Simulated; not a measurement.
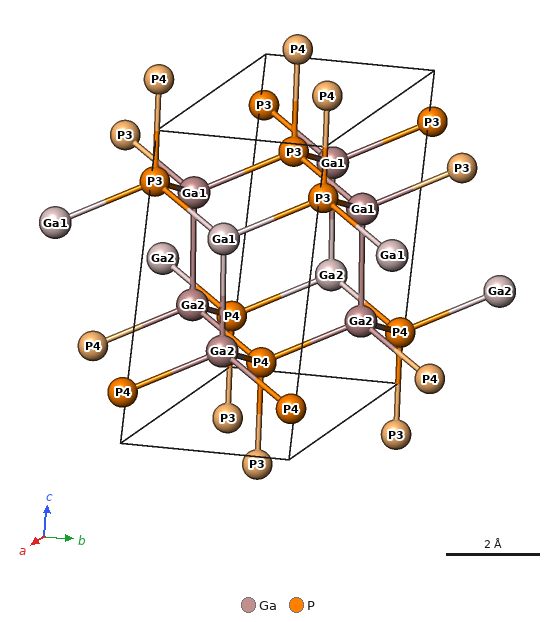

**Figure 1.** The input geometry of run A (ball-and-stick view of the cell 2 times as large as that of the calculation, set on its symmetry axes, seen slightly off an axis; neighbours outside the cell are drawn fainter; atoms are numbered from 1 in the order of the input). Near neighbours in the crystal (not all of them lie inside the picture): Ga has 1 Ga at 2.49 Å and 3 P at 2.33 to 2.57 Å; P has 3 Ga at 2.33 to 2.57 Å and 1 P at 2.23 Å.

# Two runs on GaP

System: GaP (4 atoms in the cell).
Method of run A: DFT PBE, scalar-relativistic, plane waves, PAW, PAW set soft_1, no spin polarisation.

The structure derives from a Materials Project entry. Text and figures count atoms from 1; the logs count them from 0 in places.

Input file, run A:
```yaml
crystal:
  lattice:
    - [1.942406102, 1.1214486859, 6.4353246215]
    - [-1.942406102, 1.1214486859, 6.4353246215]
    - [0.0, -2.2428973717, 6.4353246215]
  atoms:
    - { symbol: Ga, position: [0.442745922, 0.442745922, 0.4212604658] }
    - { symbol: Ga, position: [0.557254078, 0.557254078, 0.5787395342] }
    - { symbol: P, position: [0.0387819218, 0.0387819218, 0.0949592582] }
    - { symbol: P, position: [0.9612180782, 0.9612180782, 0.9050407418] }
basis:
  ecutwfc: 420
kpoints:
  mp_grid: { grid: [9, 9, 9] }
hamiltonian:
  xc: pbe
  pseudopotentials: { kind: paw, paw: { folder: soft_1 } }
scf:
  occupations: { method: gaussian, width: 0.05 }
output:
  forces: true
  stress: true
  eigenvalues: true
```

Command:
```bash
dft run input.yaml --threads 1 --pin off --max-ram 2048MiB --backend cpu --events-out ev --progress --plain --runs-dir out
```

Hardware: 1 thread of Arm Neoverse N1, 98 GiB of memory available, shared host.

Output, shortened to warnings, some set-up lines, iterations and results (run A):
```
Basis set: ecut = 420 eV, 1677 PW (Γ), FFT grids on a1−a3, a2−a3, a3, exchange–correlation on 54×54×96 points (8 copies of the dense FFT grid, shifted against one another)
Symmetry: 4 space group operations
k-points: 205 of 729
Initial density: superposition of atomic densities (chi_scale 0.1, normalization cell, long waves kept (reshape's long-wave potential 0.09 eV rms))
[...]
SCF iter   1: F=—  HF=-9078.597271 eV  |F-HF|=—  |Δ(HF+E_count)|=         —  Δρ=4.30e-2  dr2=1.31e0  ethr=3.10e-3  ⟨swp⟩=7.2  Hψ=24428  notcnv=0
SCF iter   2: F=—  HF=-9078.414407 eV  |F-HF|=—  |Δ(HF+E_count)|=   1.83e-1  Δρ=2.47e-2  dr2=4.15e-1  ethr=3.10e-3  ⟨swp⟩=2.0  Hψ=6844  notcnv=0
SCF iter   3: F=—  HF=-9078.345317 eV  |F-HF|=—  |Δ(HF+E_count)|=   6.91e-2  Δρ=2.78e-3  dr2=8.46e-3  ethr=1.15e-3  ⟨swp⟩=2.2  Hψ=6198  notcnv=0
SCF iter   4: F=—  HF=-9078.349893 eV  |F-HF|=—  |Δ(HF+E_count)|=   4.58e-3  Δρ=1.64e-3  dr2=2.54e-3  ethr=2.35e-5  ⟨swp⟩=2.0  Hψ=9020  notcnv=0
SCF iter   5: F=—  HF=-9078.348597 eV  |F-HF|=—  |Δ(HF+E_count)|=   1.30e-3  Δρ=8.35e-4  dr2=4.89e-4  ethr=7.05e-6  ⟨swp⟩=2.0  Hψ=8519  notcnv=0
SCF iter   6: F=—  HF=-9078.349205 eV  |F-HF|=—  |Δ(HF+E_count)|=   6.08e-4  Δρ=1.28e-4  dr2=1.40e-5  ethr=1.36e-6  ⟨swp⟩=3.0  Hψ=8240  notcnv=0
SCF iter   7: F=—  HF=-9078.349246 eV  |F-HF|=—  |Δ(HF+E_count)|=   4.12e-5  Δρ=4.41e-5  dr2=1.18e-6  ethr=3.90e-8  ⟨swp⟩=2.0  Hψ=6078  notcnv=0
SCF iter   8: F=—  HF=-9078.349249 eV  |F-HF|=—  |Δ(HF+E_count)|=   2.97e-6  Δρ=1.04e-5  dr2=1.15e-7  ethr=3.27e-9  ⟨swp⟩=3.0  Hψ=9730  notcnv=0
SCF iter   9: F=-9078.349249 eV  HF=-9078.349249 eV  |F-HF|=5.65e-9  |Δ(HF+E_count)|=   2.70e-7  Δρ=2.00e-6  dr2=4.33e-9  ethr=2.78e-10  ⟨swp⟩=7.3  Hψ=22346  notcnv=0
SCF 1 converged in 9 iterations: F = -9078.349249 eV  dr2 = 4.33e-9
SCF converged after 9 iterations
Free energy (F): -9078.349249 eV
Harris-Foulkes:  -9078.349249 eV  (|F-HF|=5.65e-9)
Internal energy: -9078.349249 eV  (E = F + TS)
E sigma→0 (E₀):  -9078.349249 eV
Entropy (-TS):   -0.000000 eV (-0.000 meV/atom)
Fermi energy:    7.588185 eV
--- Per-component energies (eV) ---
  E_band       = -128.333307
  E_kinetic    = 360.360671
  E_local      = -3474.678781  (includes V_loc(G=0)·N_el)
  E_nonlocal   = -122.572331
  E_hartree    = 2084.108867
  E_xc         = -272.262409
  E_vxc        = -233.659213  (∫ρ·V_xc dr)
  E_paw        = -5097.335051  (= ΣΔE_a)
  E_vpaw       = -826.001575  (= ΣTr[D̂ρ^β])
  E_aug_tail   = -0.000425  (compensation charges beyond the density's cutoff)
  E_ewald      = -2555.969790
  E_smearing   = -0.000000  (= −TS)
  E_closure    = -0.000000  (closes the sum)
  Σ components = -9078.349249   (vs F -9078.349249, Δ=0.00e0)
--- Forces (eV/Å), atoms counted from 1 ---
  atom   1  Ga     0.00000000    -1.19995359     0.15828228
  atom   2  Ga    -0.00000000     1.19995359    -0.15828228
  atom   3  P     -0.00000000     1.40324184    -0.22296971
  atom   4  P      0.00000000    -1.40324184     0.22296971
  max |Σ_I F_I| component: 2.22e-16 eV/Å
--- Stress (GPa, compression-positive) ---
        4.200519      -0.000000       0.000000
       -0.000000      -2.257033      -1.709801
        0.000000      -1.709801       0.042793
  P = ⅓ Tr σ = 0.6621 GPa (6.621 kbar)
```

The input of run B differs as follows (lines with − go, lines with + come):
```diff
-  xc: pbe
+  xc: pbesol
+  initial_density: { chi_scale: 0.3 }
```

What does this change do to the results?

The total energies belong to different methods, so their difference says nothing on which is more stable or more accurate. The gap on the mesh goes from 0.27 to 0.19 eV. The pressure goes from 0.66 to −2.20 GPa. The largest force goes from 1.421 to 1.382 eV/Å. The functional changes from PBE to PBEsol. Along LDA, PBEsol, PBE and RPBE the binding weakens and the preferred volume grows, so the same cell is under more pressure with the later ones. The SCF takes 8 iterations against 9.

Output, shortened to warnings, some set-up lines, iterations and results (run B):
```
Warning: [file] the record states the generating functional pbe (its physics header spells it `PBE`), which answers neither for hamiltonian.xc's functional nor for the pbesol family's — results may be inconsistent (PPs are generated against a specific XC)
Warning: [file] the record states the generating functional pbe (its physics header spells it `PBE`), which answers neither for hamiltonian.xc's functional nor for the pbesol family's — results may be inconsistent (PPs are generated against a specific XC)
Basis set: ecut = 420 eV, 1677 PW (Γ), FFT grids on a1−a3, a2−a3, a3, exchange–correlation on 54×54×96 points (8 copies of the dense FFT grid, shifted against one another)
Symmetry: 4 space group operations
k-points: 205 of 729
Initial density: superposition of atomic densities (chi_scale 0.3, normalization cell, long waves kept (reshape's long-wave potential 0.28 eV rms))
[...]
SCF iter   1: F=—  HF=-8968.741131 eV  |F-HF|=—  |Δ(HF+E_count)|=         —  Δρ=5.62e-2  dr2=5.53e0  ethr=3.10e-3  ⟨swp⟩=7.1  Hψ=24245  notcnv=0
SCF iter   2: F=—  HF=-8967.546008 eV  |F-HF|=—  |Δ(HF+E_count)|=    1.20e0  Δρ=2.42e-2  dr2=5.75e-1  ethr=3.10e-3  ⟨swp⟩=4.1  Hψ=11750  notcnv=0
SCF iter   3: F=—  HF=-8967.353038 eV  |F-HF|=—  |Δ(HF+E_count)|=   1.93e-1  Δρ=1.02e-2  dr2=8.36e-2  ethr=1.60e-3  ⟨swp⟩=3.3  Hψ=9069  notcnv=0
SCF iter   4: F=—  HF=-8967.329006 eV  |F-HF|=—  |Δ(HF+E_count)|=   2.40e-2  Δρ=3.56e-3  dr2=9.51e-3  ethr=2.32e-4  ⟨swp⟩=2.9  Hψ=9523  notcnv=0
SCF iter   5: F=—  HF=-8967.326082 eV  |F-HF|=—  |Δ(HF+E_count)|=   2.92e-3  Δρ=1.23e-3  dr2=1.21e-3  ethr=2.64e-5  ⟨swp⟩=2.1  Hψ=8362  notcnv=0
SCF iter   6: F=—  HF=-8967.326816 eV  |F-HF|=—  |Δ(HF+E_count)|=   7.34e-4  Δρ=1.74e-4  dr2=2.17e-5  ethr=3.37e-6  ⟨swp⟩=2.8  Hψ=7855  notcnv=0
SCF iter   7: F=—  HF=-8967.326859 eV  |F-HF|=—  |Δ(HF+E_count)|=   4.33e-5  Δρ=6.26e-5  dr2=2.57e-6  ethr=6.04e-8  ⟨swp⟩=2.4  Hψ=8523  notcnv=0
SCF iter   8: F=-8967.326864 eV  HF=-8967.326864 eV  |F-HF|=7.86e-8  |Δ(HF+E_count)|=   4.47e-6  Δρ=9.33e-6  dr2=4.21e-8  ethr=2.78e-10  ⟨swp⟩=6.6  Hψ=26190  notcnv=0
SCF 1 converged in 8 iterations: F = -8967.326864 eV  dr2 = 4.21e-8
SCF converged after 8 iterations
Free energy (F): -8967.326864 eV
Harris-Foulkes:  -8967.326864 eV  (|F-HF|=7.86e-8)
Internal energy: -8967.326859 eV  (E = F + TS)
E sigma→0 (E₀):  -8967.326862 eV
Entropy (-TS):   -0.000004 eV (-0.001 meV/atom)
Fermi energy:    7.437386 eV
--- Per-component energies (eV) ---
  E_band       = -132.559840
  E_kinetic    = 359.914065
  E_local      = -3476.548925  (includes V_loc(G=0)·N_el)
  E_nonlocal   = -120.741217
  E_hartree    = 2082.173223
  E_xc         = -269.592026
  E_vxc        = -233.675270  (∫ρ·V_xc dr)
  E_paw        = -4988.379914  (= ΣΔE_a)
  E_vpaw       = -825.857098  (= ΣTr[D̂ρ^β])
  E_aug_tail   = -0.000427  (compensation charges beyond the density's cutoff)
  E_ewald      = -2555.969790
  E_core_change = 1.818150  (= ΣΔE_core)
  E_smearing   = -0.000004  (= −TS)
  E_closure    = 0.000000  (closes the sum)
  Σ components = -8967.326864   (vs F -8967.326864, Δ=0.00e0)
--- Forces (eV/Å), atoms counted from 1 ---
  atom   1  Ga     0.00000000    -1.17480298     0.14454930
  atom   2  Ga    -0.00000000     1.17480298    -0.14454930
  atom   3  P     -0.00000000     1.37112458    -0.17324460
  atom   4  P      0.00000000    -1.37112458     0.17324460
  max |Σ_I F_I| component: 2.22e-16 eV/Å
--- Stress (GPa, compression-positive) ---
        1.073840      -0.000000      -0.000000
       -0.000000      -4.969642      -1.605481
       -0.000000      -1.605481      -2.717594
  P = ⅓ Tr σ = -2.2045 GPa (-22.045 kbar)
```

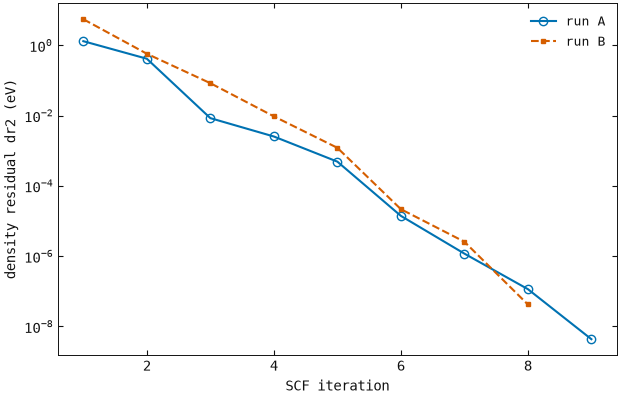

**Figure 2.** Convergence of the two runs: density residual dr2 against the SCF iteration. Run A takes 9 iterations in all, and run B takes 8.

The two runs side by side:

```tsv
quantity	run A	run B
outcome	converged	converged
free energy per atom (eV)	−2269.5873	−2241.8317
gap on the mesh (eV)	0.27	0.19
pressure (GPa)	0.66	−2.20
largest force (eV/Å)	1.421	1.382
SCF iterations	9	8
irreducible k-points	205	205
plane waves at Γ	1677	1677
wall time (shared host)	50 s	47 s
```

For run B: Warnings: the PAW datasets were made with another functional.
